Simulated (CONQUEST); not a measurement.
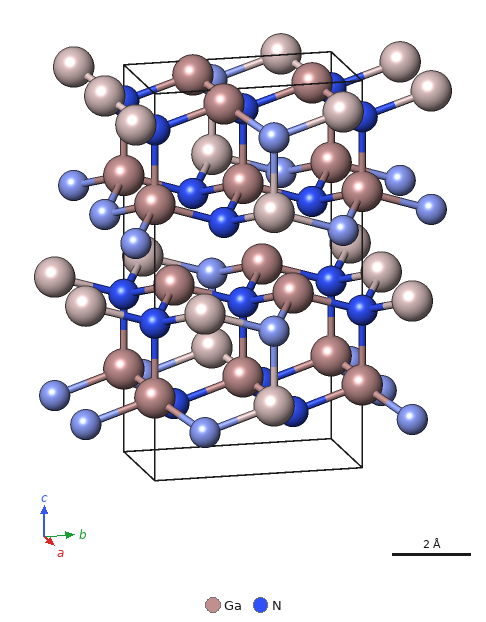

**Figure 1.** The structure (ball-and-stick view of the cell of the calculation, seen slightly off an axis; neighbours outside the cell are drawn fainter). Near neighbours in the crystal (not all of them lie inside the picture): Ga has 4 N at 1.95 to 2.00 Å; Ga has 3 N at 1.94 Å; N has 4 Ga at 1.94 to 2.00 Å; N has 3 Ga at 1.95 Å.

Single-point calculation, with input and output: GaN

- system: GaN (P6₃mc, 16 atoms in the cell)
- method: Kohn-Sham DFT of a periodic cell, PBE, PseudoDojo NC PBE, no spin polarisation (CONQUEST 1.3)

The structure derives from a Materials Project entry.

## Log
```
Simulation cell dimensions:     6.0689 a0 x    10.5117 a0 x    19.5716 a0

      Atomic coordinates (a0)
         Atom         X         Y         Z  Species
            1    0.0000    0.0000    4.1909        1
            2    3.0345    5.2558    4.1909        1
            3    0.0000    3.5039   18.8406        1
            4    3.0345    8.7597   18.8406        1
            5    0.0000    7.0078    9.0548        1
            6    3.0345    1.7519    9.0548        1
            7    0.0000    0.0000   13.9767        1
            8    3.0345    5.2558   13.9767        1
            9    0.0000    0.0000   17.7507        2
           10    3.0345    5.2558   17.7507        2
           11    0.0000    3.5039   12.8440        2
           12    3.0345    8.7597   12.8440        2
           13    0.0000    0.0000    7.9649        2
           14    3.0345    5.2558    7.9649        2
           15    0.0000    7.0078    3.0582        2
           16    3.0345    1.7519    3.0582        2

         Monkhorst-Pack mesh:   8 x   5 x   3 gamma-centred
        This calculation includes non-local pseudopotentials,
         with a maximum core radius of      8.05697590

    Job title: GaN
    Job to be run: static calculation

    Ground state search:
      Support functions represented with PAO basis
      1:1 PAO to SF mapping
      Non-spin-polarised electrons
      Solving for the K matrix using diagonalisation
      Using Fermi-Dirac smearing

    Integration grid size:     36 x   60 x  108

    Integration grid spacing:  0.169 a0 x 0.175 a0 x 0.181 a0

    Number of species:  2
    --------------------------------------------------------
    |   #  mass (au)  Charge (e)  SF Rad (a0)  NSF  Label  |
    --------------------------------------------------------
    |   1     69.720      13.000        8.336   18  Ga     |
    |   2     14.010       5.000        5.799   13  N      |
    --------------------------------------------------------
          SCF tolerance:                 0.00000100
          SCF iterations:               100

    The functional used will be GGA PBE96

           radial cut-off to be used is taken to be max PAO cut-off radius for this species:    8.056976

           greatest ang. mom. for making density from PAOs:  2

           radial cut-off to be used is taken to be max PAO cut-off radius for this species:    5.483972

           greatest ang. mom. for making density from PAOs:  2
    Minimum blocs/proc is     3645. Maximum blocs/proc is     3645
    set_atom_dens: In set_atomic_density, electrons :     144.000000000000
 matrix_size & matrix_size_padH =          248         248

    Screened ion int: energy:    -550.435426150568 Ha

    new_SC_potl: Starting.  Tolerance:  0.10000E-05

    PulayMixSC: Starting Pulay mixing, A_up =  0.500 A_dn =  0.500
    PulayMixSC: Spin non-polarised calculation.
          Harris-Foulkes Energy            :      -695.267947092662212 Ha
          (TS=0 as O(N) or entropic contribution is negligible)
          DFT Total Energy                 :      -693.683231022092855 Ha
          Total number of electrons        :       143.999999999999318
    PulayMixSC: Pulay iteration     1 residual:              0.38450E-02
          Harris-Foulkes Energy            :      -694.831102106885737 Ha
          GroundState Energy (E-(1/2)TS)   :      -694.831116100332451 Ha
          Free Energy (E-TS)               :      -694.831130093779166 Ha
          DFT Total Energy                 :      -694.473911236152389 Ha
          Total number of electrons        :       144.000037127061688
    PulayMixSC: Pulay iteration     2 residual:              0.23393E-02
          Harris-Foulkes Energy            :      -694.712196135933709 Ha
          GroundState Energy (E-(1/2)TS)   :      -694.712196226692527 Ha
          Free Energy (E-TS)               :      -694.712196317451344 Ha
          DFT Total Energy                 :      -694.707399386665543 Ha
          Total number of electrons        :       144.000045890810213
    PulayMixSC: Pulay iteration     3 residual:              0.54674E-03
          Harris-Foulkes Energy            :      -694.713213103146927 Ha
          GroundState Energy (E-(1/2)TS)   :      -694.713213244123494 Ha
          Free Energy (E-TS)               :      -694.713213385100062 Ha
          DFT Total Energy                 :      -694.700312854368690 Ha
          Total number of electrons        :       144.000063089684744
    PulayMixSC: Pulay iteration     4 residual:              0.35914E-03
          Harris-Foulkes Energy            :      -694.710126291834399 Ha
          GroundState Energy (E-(1/2)TS)   :      -694.710126374051470 Ha
          Free Energy (E-TS)               :      -694.710126456268540 Ha
          DFT Total Energy                 :      -694.710008077582756 Ha
          Total number of electrons        :       144.000069279676296
    PulayMixSC: Pulay iteration     5 residual:              0.33102E-04
          Harris-Foulkes Energy            :      -694.710076361243296 Ha
          GroundState Energy (E-(1/2)TS)   :      -694.710076437599128 Ha
          Free Energy (E-TS)               :      -694.710076513954959 Ha
          DFT Total Energy                 :      -694.710058669995192 Ha
          Total number of electrons        :       144.000068889346124
    PulayMixSC: Pulay iteration     6 residual:              0.10602E-04
          Harris-Foulkes Energy            :      -694.710071382774572 Ha
          GroundState Energy (E-(1/2)TS)   :      -694.710071460554673 Ha
          Free Energy (E-TS)               :      -694.710071538334887 Ha
          DFT Total Energy                 :      -694.710068651535607 Ha
          Total number of electrons        :       144.000068912317744
    PulayMixSC: Pulay iteration     7 residual:              0.35907E-05
          Harris-Foulkes Energy            :      -694.710070460581505 Ha
          GroundState Energy (E-(1/2)TS)   :      -694.710070538087507 Ha
          Free Energy (E-TS)               :      -694.710070615593622 Ha
          DFT Total Energy                 :      -694.710070455025402 Ha
          Total number of electrons        :       144.000068822513100
    PulayMixSC: Pulay iteration     8 residual:              0.10755E-05
          Harris-Foulkes Energy            :      -694.710070470782512 Ha
          GroundState Energy (E-(1/2)TS)   :      -694.710070548073418 Ha
          Free Energy (E-TS)               :      -694.710070625364324 Ha
          DFT Total Energy                 :      -694.710070463271450 Ha
          Total number of electrons        :       144.000068786371145
    PulayMixSC: Pulay iteration     9 residual:              0.46662E-06
    PulayMixSC: Reached SCF tolerance of  0.46662E-06 after      9 iterations
      | Number of electrons      =       144.000069
      |* band energy as 2Tr[K.H] =       -89.503096132416772 Ha
      |  screened ion-ion energy =      -550.435426150568333 Ha
      |  Ha correction           =         2.071340121099893 Ha
      |  XC correction           =       -56.842976146558115 Ha
      | GS Energy as E-(1/2)TS   =      -694.710070548073418 Ha
      | Free Energy as E-TS      =      -694.710070625364324 Ha
      |* Harris-Foulkes energy   =      -694.710070470782512 Ha
      |* DFT total energy        =      -694.710070463271450 Ha
      |  estimated accuracy      =        -0.000000007511062 Ha

    force: Forces on atoms (Ha/a0)
    force:  Atom   X              Y              Z
    force:     1   0.0000000001  -0.0000278748   0.0000352024
    force:     2   0.0000000001  -0.0000278748   0.0000352024
    force:     3  -0.0000000014   0.0000229050   0.0069355175
    force:     4  -0.0000000014   0.0000229078   0.0069355175
    force:     5  -0.0000000017  -0.0000229050   0.0069355175
    force:     6  -0.0000000017  -0.0000229050   0.0069355175
    force:     7  -0.0000000001   0.0000278748   0.0000352024
    force:     8  -0.0000000001   0.0000278748   0.0000352024
    force:     9  -0.0000000001  -0.0000402597   0.0034426567
    force:    10  -0.0000000001  -0.0000402597   0.0034426567
    force:    11  -0.0000000018  -0.0000117385  -0.0101539147
    force:    12  -0.0000000018  -0.0000117376  -0.0101539146
    force:    13   0.0000000001   0.0000402597   0.0034426567
    force:    14   0.0000000001   0.0000402597   0.0034426567
    force:    15  -0.0000000017   0.0000117383  -0.0101539146
    force:    16  -0.0000000017   0.0000117385  -0.0101539147

    force: Maximum force :        0.01015391(Ha/a0) on atom        11 in z direction
    force: Force Residual:        0.00638474 Ha/a0
    force: Total stress:         -1.85103794    -0.00000006    -0.00000000 GPa
                            -0.00000040    -1.86982601    -0.00000001
                             0.00000000     0.00000000    -7.02644289
    force: Average pressure:      3.58243561 GPa

    force: Finished force
    get_E_and_F: Change in energy during last step of electronic optimisation: -0.10201E-07

    BIBLIOGRAPHY: Please consider citing the following references in the conquest.bib file

    CONQUEST:         Bowler2002pt, Miyazaki2004, Nakata2020
    Basis:            Bowler2019
    DM:               Bowler:2006xr
    Pseudopotentials: Hamann2013, Bowler2019
    XC functional:    Perdew1996
```

## File coords.dat
```
    6.0689268544     0.0000000000     0.0000000000
    0.0000000000    10.5116896616     0.0000000000
    0.0000000000     0.0000000000    19.5715911166
16
  0.0000000000   0.0000000000   0.2141320000 1 T T T
  0.5000000000   0.5000000000   0.2141320000 1 T T T
  0.0000000000   0.3333333330   0.9626510000 1 T T T
  0.5000000000   0.8333333330   0.9626510000 1 T T T
  0.0000000000   0.6666666670   0.4626510000 1 T T T
  0.5000000000   0.1666666670   0.4626510000 1 T T T
  0.0000000000   0.0000000000   0.7141320000 1 T T T
  0.5000000000   0.5000000000   0.7141320000 1 T T T
  0.0000000000   0.0000000000   0.9069620000 2 T T T
  0.5000000000   0.5000000000   0.9069620000 2 T T T
  0.0000000000   0.3333333330   0.6562550000 2 T T T
  0.5000000000   0.8333333330   0.6562550000 2 T T T
  0.0000000000   0.0000000000   0.4069620000 2 T T T
  0.5000000000   0.5000000000   0.4069620000 2 T T T
  0.0000000000   0.6666666670   0.1562550000 2 T T T
  0.5000000000   0.1666666670   0.1562550000 2 T T T
```

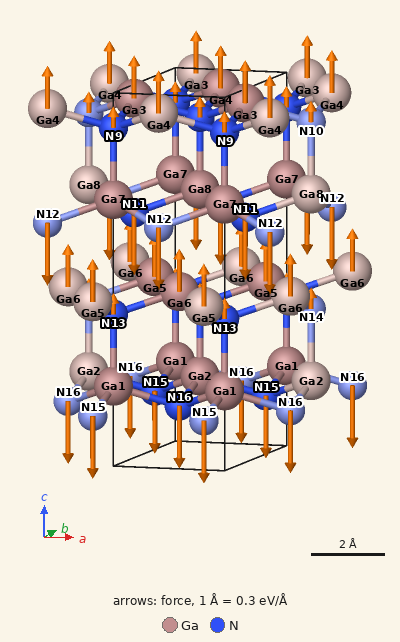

**Figure 2.** Forces on the atoms as orange arrows (ball-and-stick view of the cell of the calculation, seen slightly off an axis; neighbours outside the cell are drawn fainter; atoms are numbered from 1 in the order of the input); the smallest are left out. The largest act on N11, N12, N15, N16 (0.52 eV/Å); Ga3, Ga4, Ga5, Ga6 (0.36 eV/Å); N9, N10, N13, N14 (0.18 eV/Å). The geometry is not a stationary point of this energy.

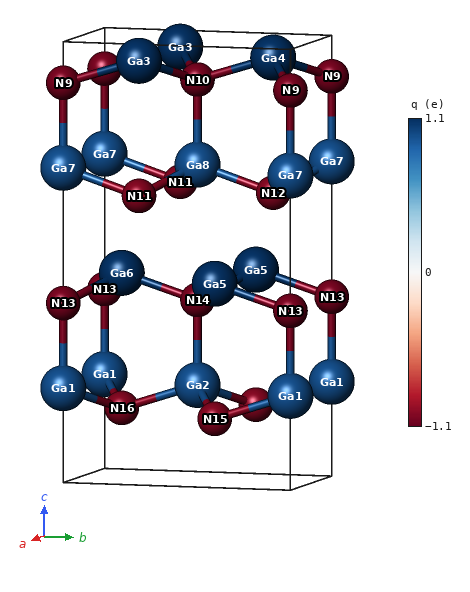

**Figure 3.** Mulliken charges, as the colour of each atom (ball-and-stick view of the cell of the calculation, seen slightly off an axis; atoms are numbered from 1 in the order of the input). By element: Ga +0.96 to +1.08 and N −1.03 to −1.00 e.

The run was set up as follows.

## Input
```
IO.Title GaN
IO.Coordinates coords.dat
IO.FractionalAtomicCoords T
IO.Iprint 2
IO.Iprint_init 1
General.NumberOfSpecies 2
General.PseudopotentialType hamann
AtomMove.TypeOfRun static
AtomMove.FullStress T
Grid.GridCutoff 150
DM.SolutionMethod diagon
Diag.MPMesh T
Diag.GammaCentred T
Diag.MPMeshX 8
Diag.MPMeshY 5
Diag.MPMeshZ 3
Diag.kT 0.00183747
minE.SCTolerance 1e-6
SC.MaxIters 100
IO.AtomChargeOutput T
IO.DumpChargeDensity T
IO.DumpESPot T
%block ChemicalSpeciesLabel
1 69.720 Ga
2 14.010 N
%endblock
```

Run as:
```bash
OMP_NUM_THREADS=1 Conquest
```

## Key numbers

| quantity | value |
| --- | --- |
| outcome | converged |
| space group (tolerance 0.01 Å) | P6₃mc (186) |
| electrons treated | 144 |
| free energy | −18904.0241 eV |
| Fermi energy | −5.784 eV |
| gap on the k-point mesh | 0.85 eV |
| pressure | 3.58 GPa |
| largest force (length of the vector) | 0.522 eV/Å |
| hardware | 1 thread of AMD EPYC (Zen 4), 24 GiB of memory available, shared host |
| wall time | 5.4 min |
| peak memory | 3.1 GiB |
